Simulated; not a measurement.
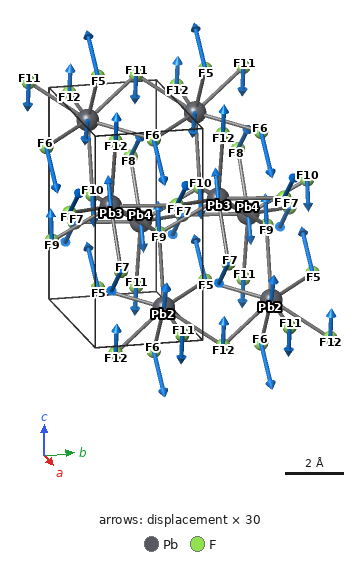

This is a relaxation of solid PbF₂ (built on the database structure type). The starting structure is drawn; blue arrows show the displacements (the part carried along by the change of the cell is left out), 30 times their true length.

A ball-and-stick model of the cell of the calculation, repeated 1 × 2 × 1 with one cell outlined, seen slightly off an axis.

All numbers below come from an electronic-structure code, DFT, r2SCAN+rVV10, plane waves, PAW.

The input:
```yaml
crystal:
  lattice:
    - [6.4063795606, 0.0, 0.0]
    - [0.0, 3.8648544628, 0.0]
    - [0.0, 0.0, 7.664978022]
  atoms:
    - { symbol: Pb, position: [0.2565976573, 0.25, 0.8962539202] }
    - { symbol: Pb, position: [0.7434023427, 0.75, 0.1037460798] }
    - { symbol: Pb, position: [0.7565976573, 0.25, 0.6037460798] }
    - { symbol: Pb, position: [0.2434023427, 0.75, 0.3962539202] }
    - { symbol: F, position: [0.4769644875, 0.25, 0.151575078] }
    - { symbol: F, position: [0.5230355125, 0.75, 0.848424922] }
    - { symbol: F, position: [0.9769644875, 0.25, 0.348424922] }
    - { symbol: F, position: [0.0230355125, 0.75, 0.651575078] }
    - { symbol: F, position: [0.6413028388, 0.75, 0.4325668707] }
    - { symbol: F, position: [0.3586971612, 0.25, 0.5674331293] }
    - { symbol: F, position: [0.1413028388, 0.75, 0.0674331293] }
    - { symbol: F, position: [0.8586971612, 0.25, 0.9325668707] }
kpoints:
  mp_grid: { grid: [4, 6, 4] }
hamiltonian:
  xc: r2scan
  dispersion: rvv10
scf:
  occupations: { method: fermi_dirac, width: 0.03 }
relax:
  f_tol: 0.01
  cell: {}
  max_steps: 120
output:
  write_density: true
  write_potential: true
  elf: true
  volumetric_format: npy
```

Question: Atoms of which element are displaced furthest, and by how much?

Answer: Fluorine: up to 0.067 Å, against 0.037 Å for lead.

Question: What did the optimiser do to the structure, and how much energy did it gain?

Answer: The largest moves relative to the cell, 0.067 Å, are those of F5, F6, F7 and F8. F6 goes along [3 0 −2]. Largest moves by element: F 0.067 Å, Pb 0.037 Å. Cell: a 6.406 → 6.352 Å (−0.8 %), b 3.865 → 3.860 Å (−0.1 %), c 7.665 → 7.613 Å (−0.7 %). Volume −1.7 %. Among the contacts that change: Pb1–F6 2.604 → 2.637 Å, Pb1–F12 2.564 → 2.533 Å, Pb1–F5 2.413 → 2.436 Å, Pb1–F11 2.450 → 2.437 Å. The space group stays Pnma (No. 62). The energy falls by 1.3 meV per atom in 4 accepted moves (5 points after the start). Largest force component: 0.055 eV/Å at the start, 0.0034 eV/Å at the end. Pressure: −0.52 GPa at the start and 0.01 GPa at the end. The SCF was repeated once at an unchanged geometry on a basis and grid sized afresh for the cell, which shifted the energy by 0.2 meV per atom at most.

The r2SCAN+rVV10 relaxation behind this (12 atoms in its input) took 48 s (wall time) on one NVIDIA H100 GPU, with 2 threads of AMD EPYC 7R13 (Zen 3). The host was shared, and the program was a development build.
